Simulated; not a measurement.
System: LiNbO2, space group P6_3/mmc, 8 atoms in the cell.

```xyz
8
Lattice="2.9203 0.0000 0.0000 -1.4602 2.5291 0.0000 0.0000 0.0000 10.5320" Properties=species:S:1:pos:R:3 pbc="T T T"
Li    0.0000    0.0000    0.0000
Li    0.0000    0.0000    5.2660
Nb    0.0000    1.6860    7.8990
Nb    1.4602    0.8430    2.6330
O     0.0000    1.6860    1.3039
O     1.4602    0.8430    6.5699
O     0.0000    1.6860    3.9620
O     1.4602    0.8430    9.2280
```

DFT PBE, scalar-relativistic, plane waves, PAW, no spin polarisation, 12×12×4 k mesh, Gaussian smearing of 0.02 eV.

What will the band structure and density of states look like? The path is Γ–M–K–Γ–A–L–H–A|L–M|H–K.

The bands leave a gap. The gap along this path is 1.63 eV and direct: both edges lie at Γ. The top valence level at Γ is a single band, not degenerate (spin aside). The top valence band spans 1.4 eV and the lowest conduction band 1.4 eV. The direct gaps are 4.02 eV at L, 1.63 eV at Γ and 3.56 eV at M.

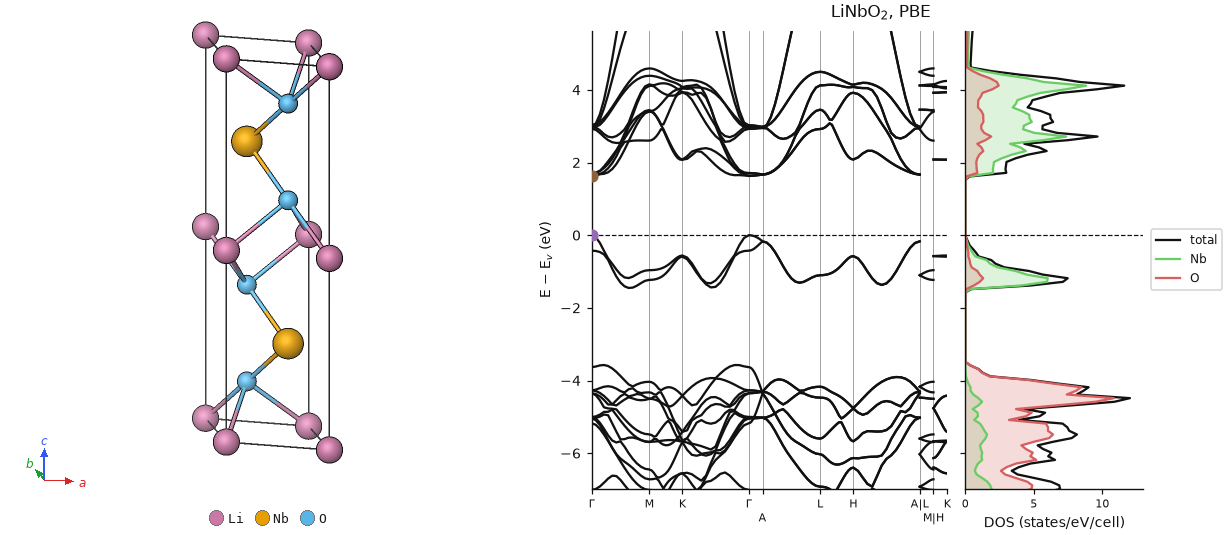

Band structure and density of states, beside the structure. Energies are counted from the top of the valence band. The partial curves are projected on Löwdin-orthogonalised atomic shells.

The PBE single point behind this (8 atoms in its input) took 82 s of wall time on one thread of Arm Neoverse V2, with a peak memory of 0.54 GiB. Command: `dft run input.yaml --threads 1 --pin off --max-ram 2560MiB --backend cpu --events-out ev --progress --plain --runs-dir out`. The host was shared, so the time is rough. The program was a development build.
